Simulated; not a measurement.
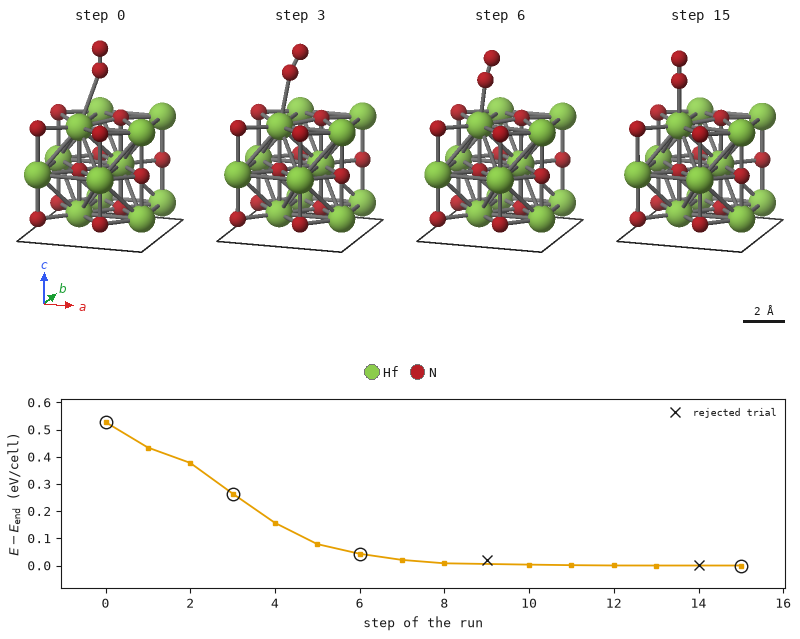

Frames of a constrained relaxation of a slab of composition Hf₆N₇ (cut from the Fm-3m phase), marked on the history of the run. A ball-and-stick model of the cell of the calculation, outlined in the plane, without the vacuum (origin shifted), seen slightly off an axis.

Case: 1 N2 a cell, upright, over a bridge N-Hf site. The slab is the (1 0 0) face of HfN with N2 on it. 8 atoms are held fixed.

Level of theory: DFT PBE, scalar-relativistic, plane waves, PAW. (plane-wave cutoff 420 eV; k-point mesh 3 × 3 × 1; occupations gaussian; smearing width 0.1 eV; no spin polarisation; dipole correction; atoms relaxed in a fixed cell; force threshold 0.04 eV/Å; at most 100 steps)

Q: Describe the path.

A: The largest moves, 1.20 Å, are those of N atoms. Largest moves by element: N 1.20 Å, Hf 0.08 Å. The lattice vectors keep their values. Near-neighbour distances that change, for instance: Hf–N 2.975 → 2.269 Å, Hf–N 2.196 → 2.320 Å, Hf–Hf 3.124 → 3.168 Å, Hf–N 2.188 → 2.147 Å. Among the angles between lasting bonds that change: Hf–N–N 157.5° → 180.0°, Hf–N–Hf 169.5° → 172.3°, Hf–N–Hf 177.3° → 174.8°. The energy falls by 0.528 eV per cell of the calculation in 13 accepted moves (15 points after the start). The largest force component left free by the constraints goes from 1.3 to 0.00061 eV/Å. The line search rejected the trial steps at points 9, 14 of the run, counted from 0. The forces were under the threshold at step 12 (counted from 0), but the run went on from there. From step 0 to 3: an N atom moves most (0.54 Å), energy −0.263 eV per cell of the calculation. From step 3 to 6: an N atom moves most (0.52 Å), energy −0.222 eV per cell of the calculation. From step 6 to 15: an N atom moves most (0.70 Å), energy −43.2 meV per cell of the calculation.

```csv
step,"E − E(0), meV/atom","largest force component, eV/Å",note
0,0.00,1.3026,
1,-3.60,2.7615,
2,-5.77,3.0683,
3,-10.11,1.2774,
4,-14.26,0.3730,
5,-17.27,0.2716,
6,-18.64,0.1404,
7,-19.51,0.1914,
8,-19.98,0.1025,
9,-19.57,0.8784,rejected
10,-20.17,0.0508,
11,-20.25,0.0458,
12,-20.29,0.0036,
13,-20.30,0.0654,
14,-20.28,0.2435,rejected
15,-20.30,0.0006,
```

Limits of the set-up: the periodic images lie only 6.4 Å apart, so the values are limited by the cell's size.

Run time: the PBE relaxation behind this (26 atoms in its input) took 5.9 min on 4 threads of Intel Xeon 6975P-C (Granite Rapids), with a peak memory of 3.7 GiB. The command was `dft run input.yaml --threads 4 --pin off --max-ram 10240MiB --backend cpu --events-out ev --progress --plain --runs-dir out`. The host was shared, so the time is rough. The program was a development build.
